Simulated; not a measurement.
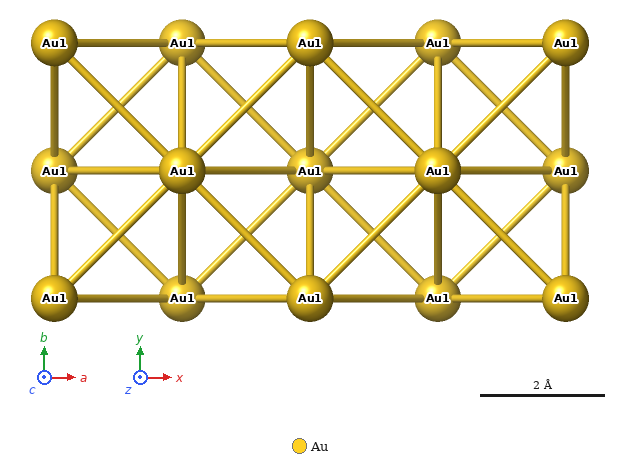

Energy scan for a crystal of Au (Fm-3m), in which the cell is strained along y alone, with the atoms kept at their fractional coordinates. x, y and z are the Cartesian axes of the input. The picture shows the reference cell. The picture is a ball-and-stick view of the conventional cell (4 times the calculation's cell), repeated 2 × 1 × 2 with one cell outlined, seen along the c axis. Lengths and directions refer to the drawn axes.

The calculation used an electronic-structure code, DFT r2SCAN, scalar-relativistic, plane waves, PAW. (plane-wave cutoff 500 eV; k-point mesh 24 × 24 × 24; occupations gaussian; smearing width 0.15 eV; no spin polarisation). Energies (free energies at the smearing named) are counted from the relaxed crystal.

The input:
```yaml
crystal:
  lattice:
    - [0.0, 2.0620690894, 2.0620690894]
    - [2.0620690894, 0.0, 2.0620690894]
    - [2.0620690894, 2.0620690894, 0.0]
  atoms:
    - { symbol: Au, position: [0.0, 0.0, 0.0] }
basis:
  ecutwfc: 500
kpoints:
  mp_grid: { grid: [24, 24, 24] }
hamiltonian:
  xc: r2scan
scf:
  occupations: { method: gaussian, width: 0.15 }
output:
  forces: true
  stress: true
  eigenvalues: true
  write_density: true
  write_potential: true
  elf: true
  volumetric_format: npy
```

Command:
```bash
dft run input.yaml --threads 1 --pin off --max-ram 2560MiB --backend cpu --events-out ev --progress --plain --runs-dir out
```

**Predict the energy profile (the strain: −0.0200, −0.0150, −0.0100, −0.0050, 0.0000, 0.0050, 0.0100, 0.0150, 0.0175, 0.0200).**

| strain | ΔE (meV/atom) |
| --- | --- |
| −0.0200 | 4.15 |
| −0.0150 | 2.33 |
| −0.0100 | 1.05 |
| −0.0050 | 0.28 |
| 0.0000 | 0.00 |
| 0.0050 | 0.21 |
| 0.0100 | 0.88 |
| 0.0150 | 2.00 |
| 0.0175 | 2.72 |
| 0.0200 | 3.55 |

Of the computed points the lowest is at the strain 0.00, 0.00 meV/atom. The end points stand at 4.15 meV/atom (−0.02) and 3.55 meV/atom (0.02). The curvature at zero strain, (1/V) d²E/dε², is about 180 GPa; it is C₂₂ with clamped ions. The distortion takes the space group from Fm-3m to I4/mmm. At the strain −0.02 the cell of the drawing goes b 4.124 → 4.042 Å.

Cost: 10 of the runs behind this (r2SCAN single point) took 12 to 30 s of wall time each (median 23 s), on one thread of Arm Neoverse V2. The hosts were shared with other jobs. The program was a development build.
